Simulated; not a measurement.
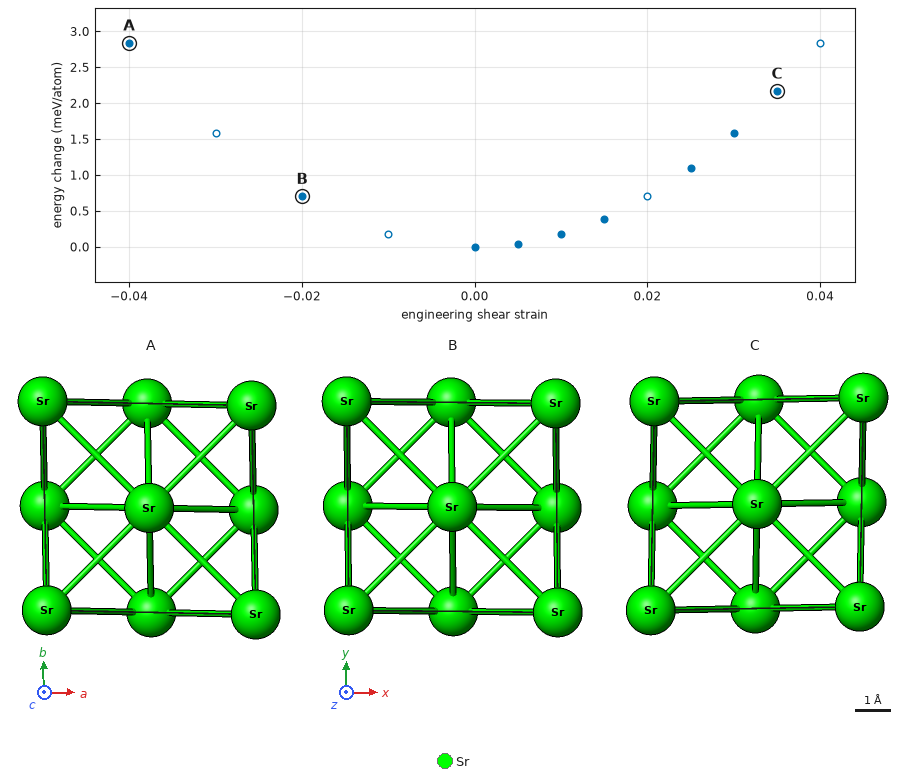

Crystalline Sr (Fm-3m): the cell is strained in shear in the xy plane, with the atoms kept at their fractional coordinates. x, y and z are the Cartesian axes of the input. The lettered frames are marked on the plot. Hollow markers are points alike by symmetry, not computed again. Style: ball-and-stick. Shown: the conventional cell (4 times the calculation's cell), along the c axis. Lengths and directions refer to the drawn axes.

Theory: DFT PBE, scalar-relativistic, plane waves, PAW. Set-up: plane-wave cutoff 420 eV; k-point mesh 14 × 14 × 14; occupations gaussian; smearing width 0.15 eV; no spin polarisation. Energies (free energies at the smearing named) are counted from the cell as listed in its source, which wasn't relaxed.

Q: What does the scan show?

A: Of the computed points the lowest is at the strain 0.00, 0.00 meV/atom. The end points stand at 2.84 meV/atom (−0.04) and 2.84 meV/atom (0.04). The curvature at zero strain, (1/V) d²E/dε², is about 10 GPa; it is C₆₆ with clamped ions. The distortion takes the space group from Fm-3m to Immm. At the strain −0.04 the cell of the drawing goes a 6.085 → 6.086 Å, b 6.085 → 6.086 Å, γ 90.0° → 92.3°.

The computed points:

| engineering shear strain | energy change (meV/atom) |
| --- | --- |
| −0.040 | 2.84 |
| −0.030 | 1.59 |
| −0.020 | 0.70 |
| −0.010 | 0.18 |
| 0.000 | 0.00 |
| 0.005 | 0.04 |
| 0.010 | 0.18 |
| 0.015 | 0.40 |
| 0.020 | 0.70 |
| 0.025 | 1.10 |
| 0.030 | 1.59 |
| 0.035 | 2.17 |
| 0.040 | 2.84 |

Points that are alike by symmetry were computed once.

Run times: 9 of the runs behind this (PBE single point) took 2.7 to 12 s of wall time each (median 11 s), on one thread of Arm Neoverse V1. Launch command: `dft run input.yaml --threads 1 --pin off --max-ram 2560MiB --backend cpu --events-out ev --progress --plain --runs-dir out`. The hosts were shared, so the times are rough. The program was a development build.
